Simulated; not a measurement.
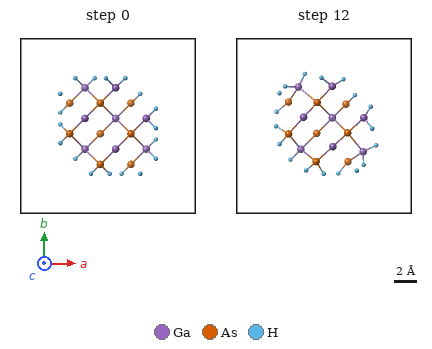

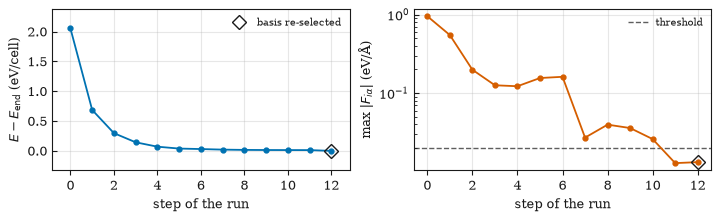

First and last geometry of a relaxation of a wire of composition Ga4As4H9, with the history of the run. Style: ball-and-stick. Shown: the cell of the calculation, with the vacuum cut short (origin shifted), along the c axis.

Case: wire along [0 0 1], 16 atoms a period, capped with H.

Theory: DFT PBE, scalar-relativistic, plane waves, PAW. Settings: plane-wave cutoff 420 eV; k-point mesh 1 × 1 × 10; occupations gaussian; smearing width 0.05 eV; no spin polarisation; cell relaxed at fixed a, b, alpha, beta, gamma; force threshold 0.02 eV/Å; at most 45 steps.

Read the history and describe the run.

Answer. It converged. After 11 accepted moves (12 points after the start) the energy has fallen by 2.054 eV per cell of the calculation. Largest force component: 0.96 eV/Å at the start, 0.013 eV/Å at the end. The SCF was repeated once at an unchanged geometry on a basis and grid sized afresh for the cell, which shifted the energy by 13.0 meV per cell of the calculation at most. The largest moves relative to the centre of the atoms, 1.05 Å, are those of H atoms. By element the largest moves are H 1.05 Å, Ga 0.48 Å, As 0.29 Å. Along the periodic axis the drawn cell goes c 5.745 → 5.963 Å (+3.8 %). Some distances before and after: As–Ga 2.488 → 2.581 Å, As–Ga 2.488 → 2.548 Å, As–Ga 2.488 → 2.428 Å, As–Ga 2.488 → 2.527 Å. Bond angles that change, for instance: As–Ga–As 109.5° → 93.1°, H–Ga–H 109.5° → 124.7°, Ga–As–Ga 109.5° → 123.9°.

```json
{"step": "0", "E − E(0), meV/atom": "0.00", "largest force component, eV/Å": "0.9552", "note": ""}
{"step": "1", "E − E(0), meV/atom": "-40.21", "largest force component, eV/Å": "0.5496", "note": ""}
{"step": "2", "E − E(0), meV/atom": "-51.65", "largest force component, eV/Å": "0.1986", "note": ""}
{"step": "3", "E − E(0), meV/atom": "-56.17", "largest force component, eV/Å": "0.1259", "note": ""}
{"step": "4", "E − E(0), meV/atom": "-58.34", "largest force component, eV/Å": "0.1224", "note": ""}
{"step": "5", "E − E(0), meV/atom": "-59.26", "largest force component, eV/Å": "0.1557", "note": ""}
{"step": "6", "E − E(0), meV/atom": "-59.50", "largest force component, eV/Å": "0.1614", "note": ""}
{"step": "7", "E − E(0), meV/atom": "-59.78", "largest force component, eV/Å": "0.0271", "note": ""}
{"step": "8", "E − E(0), meV/atom": "-59.92", "largest force component, eV/Å": "0.0396", "note": ""}
{"step": "9", "E − E(0), meV/atom": "-59.98", "largest force component, eV/Å": "0.0359", "note": ""}
{"step": "10", "E − E(0), meV/atom": "-60.00", "largest force component, eV/Å": "0.0259", "note": ""}
{"step": "11", "E − E(0), meV/atom": "-60.02", "largest force component, eV/Å": "0.0128", "note": ""}
{"step": "12", "E − E(0), meV/atom": "-60.40", "largest force component, eV/Å": "0.0132", "note": "same geometry, new basis"}
```

Cost: the PBE cell relaxation behind this (34 atoms in its input) took 7.7 min of wall time on 4 threads of Intel Xeon 6975P-C (Granite Rapids), with a peak memory of 5.8 GiB. Command: `dft run input.yaml --threads 4 --pin off --max-ram 11264MiB --backend cpu --events-out ev --progress --plain --runs-dir out`. The host was shared, so the time is rough. The program was a development build.
